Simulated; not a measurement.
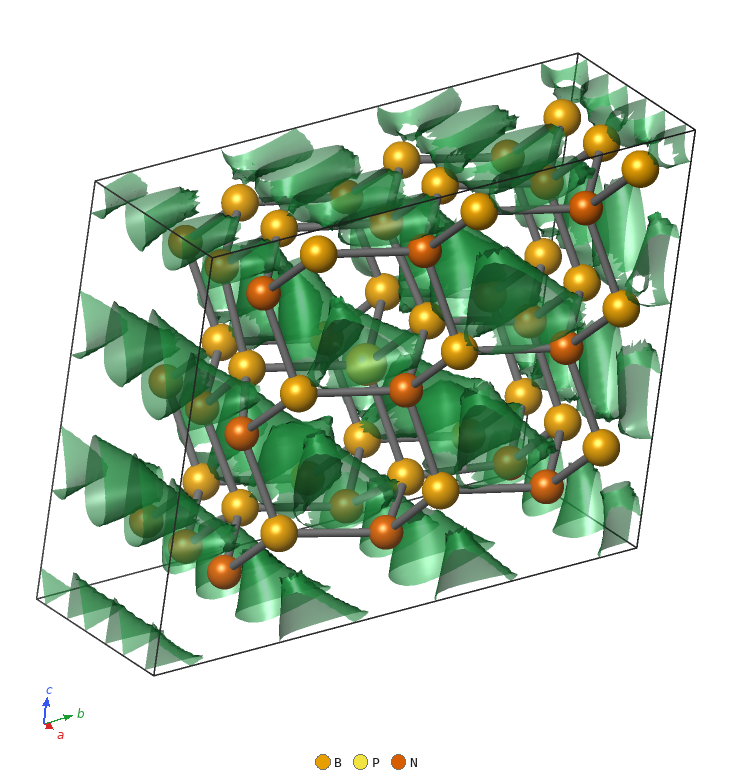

The picture shows: P on a nitrogen site in BN (54-site supercell, charge −1 at the neutral defect's positions). Change of density from the neutral defect, for each electron added, positive where density is gained: green surfaces at +0.006, none at −0.006 1/Å³, in the supercell (defect at the centre) seen slightly off an axis (the regions close to the nuclei are left out). Cores are masked to 0.7 Å (B), 0.8 Å (P) and 0.6 Å (N).

Host space group F-43m; k mesh 2×2×2, Gaussian smearing of 0.05 eV; spin-polarised; the charge is compensated by a uniform background, with no correction for the cell's size. The host cell comes from a database of computed structures, not from a measurement. Periodic copies of the defect are only 7.7 Å apart, so its states may overlap. The defect started at one place with small seeded moments; other sites and spin states weren't tried.

These are results of an electronic-structure code, DFT PBE, scalar-relativistic, plane waves, PAW, not measurements.

Core electrons are frozen (PAW), so the fields are smoothed inside the atomic spheres.

### Where does the charge come from or go?

The map is the change of the whole density, so it holds the host's screening as well as the carrier: under 10 % of it stands above the even share that like atoms far from the site hold, and under 10 % lies on the five atoms within 1.8 Å of the site, out of 54. The largest shares are on the P atom at the site (under 10 %). Shares are sums over atomic cells sized by the Bader volumes. Neither charge state keeps a moment in this calculation; in the one with an odd electron count both spins share partly filled bands, which isn't shown to be the ground state. The charged cell has no gap at its Fermi level and the moment changes by less than the charge: the charge is exchanged largely with partly filled bands or levels, so in this small cell it isn't a clean charge state of the defect, whatever the isolated defect does.

Timing: 4 timed runs behind this (inputs of 54 atoms) needed 2.2 s to 2.3 min of wall time each, on 4 threads of Intel Xeon 6975P-C (Granite Rapids). Launch command: `dft run input.yaml --threads 4 --pin off --max-ram 10240MiB --backend cpu --events-out ev --progress --plain --runs-dir out`. The machines were shared, and the program was a development build.
